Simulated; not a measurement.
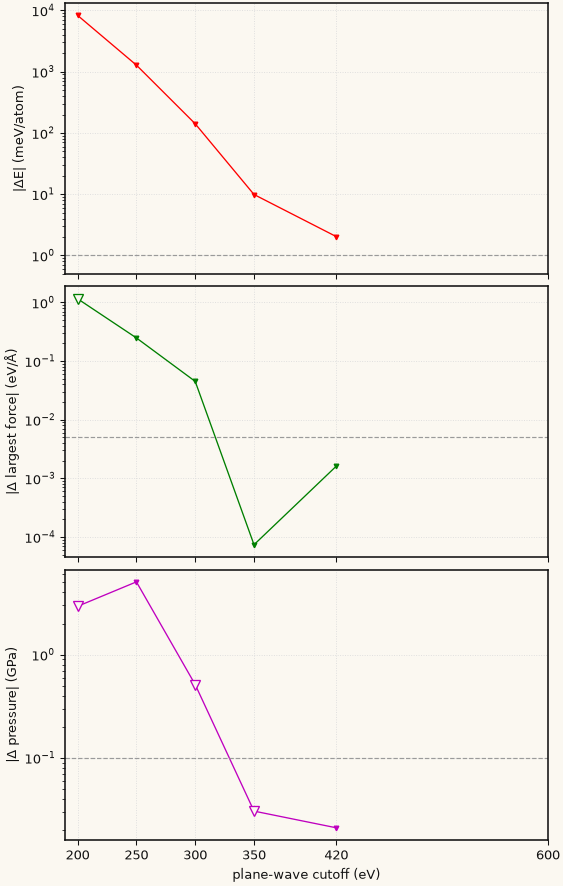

Scan of the plane-wave cutoff (density cutoff scaled with it).
The run: NbIr3 (P1, 4 atoms in the cell), by DFT PBEsol, scalar-relativistic, plane waves, PAW; 8×8×8 k-mesh, Gaussian smearing of 0.1 eV.
ΔE is the free energy less its value at the largest setting, 600 eV.
Dashed lines or grey bands mark the tolerance: 1 meV/atom, 0.005 eV/Å and 0.1 GPa.
On logarithmic panels, open markers lie below the reference value and filled ones above.
The pressure holds the program's Pulay correction for the finite basis; without it, low cutoffs would be much further off.
The atoms sit off their equilibrium sites.

> From which setting is the free energy converged to 1 meV/atom?

The free energy at the last setting but one, 420 eV, is still more than 1 meV/atom from the largest setting's value, so the scan doesn't show it converged. It is off by 8300 meV/atom at 200 eV, 140 meV/atom at 300 eV and 2 meV/atom at 420 eV (always above it). The smaller bases give higher energies, which fall towards the limit as the basis grows.

> How does the largest force behave (tolerance 0.005 eV/Å)?

The largest force is within 0.005 eV/Å of the largest setting's value from 350 eV on. It is off by 1.2 eV/Å at 200 eV, 0.25 eV/Å at 250 eV and 0.045 eV/Å at 300 eV.

> How does the pressure behave (tolerance 0.1 GPa)?

The pressure is within 0.1 GPa of the largest setting's value from 350 eV on. It is off by 2.9 GPa at 200 eV, 5.1 GPa at 250 eV and 0.51 GPa at 300 eV.

Run times: 6 timed runs behind this (PBEsol single point; inputs of 4 atoms) took 10 to 33 s of wall time each (median 14 s), on 2 threads (processor not recorded). The program was a development build.
